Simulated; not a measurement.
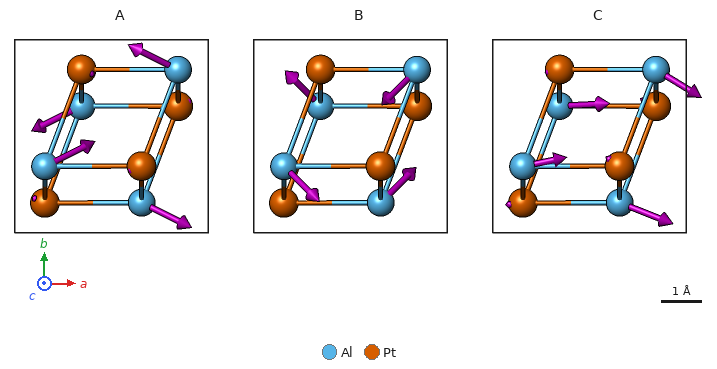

Modes of solid AlPt, space group P2₁3 (No. 198), at the zone centre (one member of each degenerate set). Displacements are drawn as purple arrows; their common scale and sign are arbitrary. A ball-and-stick model of the cell of the calculation, seen along the c axis.

Computed with an electronic-structure code, DFT PBE, scalar-relativistic, plane waves, PAW.

The frequencies depend somewhat on the k-mesh and the smearing.

Give the symmetry species and the selection rules of each.

A is E, Raman-active by symmetry (252 cm⁻¹). B is A, Raman-active by symmetry (288 cm⁻¹). C is T, infrared- and Raman-active by symmetry (242 cm⁻¹). In a metal the free carriers screen the infrared response.

The PBE phonon run behind this took 11 min of wall time on one thread of Intel Xeon Platinum 8375C (Ice Lake), with a peak memory of 1.9 GiB. The host was shared with other jobs. The program was a development build.
